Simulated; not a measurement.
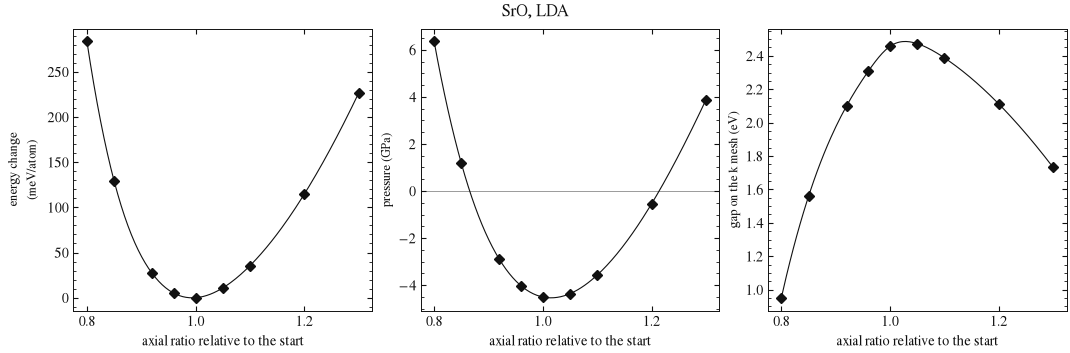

Computed with an electronic-structure code: deformation of a crystal at fixed volume, lengths along the axis scaled against those across it, fractional coordinates fixed, by plane-wave density functional theory with PAW datasets, free energies less that of the undisturbed cell, pressure positive in compression; scalar-relativistic. Level: LDA, no spin polarisation.

- wave cutoff: 420 eV
- k mesh: 9×9×6
- occupations: Gaussian
- smearing width: 0.05 eV
- k shift: (0, 0, 0) (mesh steps)
- start: as given
- path: axial
- axis direction: (0, 0, 1) (Cartesian unit vector)

The given structure:
```yaml
crystal:
  lattice:
    - [4.27547, 0.00000, 0.00000]
    - [-2.13773, 3.70266, 0.00000]
    - [0.00000, 0.00000, 5.15559]
  atoms:
    - { symbol: Sr, position: [0.33333, 0.66667, 0.93813] }
    - { symbol: Sr, position: [0.66667, 0.33333, 0.43813] }
    - { symbol: O, position: [0.33333, 0.66667, 0.43687] }
    - { symbol: O, position: [0.66667, 0.33333, 0.93687] }
```

Figure. Energy change, pressure and gap on the k mesh against relative axial ratio for SrO, space group P6_3mc (No. 186).

The energy change is 284 meV/atom at relative axial ratio 0.80 and 227 meV/atom at 1.30; the lowest computed point is at relative axial ratio 1.00 (0 meV/atom). The pressure goes from 6.4 GPa at relative axial ratio 0.80 to 3.9 GPa at 1.30, not monotonically, with a low of −4.5 GPa at 1.00, and changes sign near 0.87 and 1.21. The gap on the k mesh stays open and runs from 0.951 eV at relative axial ratio 0.80 to 1.732 eV at 1.30, with its largest value, 2.473 eV, at 1.05.

Note: odd k mesh can miss points on the zone edge; reference crystal is not relaxed; the atomic fractions, and in a volume scan the shape, are frozen while scaling, which makes layered, chain and framework solids too stiff.

Cost: 9 of the runs behind this (LDA single point; inputs of 4 atoms) took 3.3 to 6.8 s of wall time each (median 3.4 s), on one thread (processor not recorded). The program was a development build.
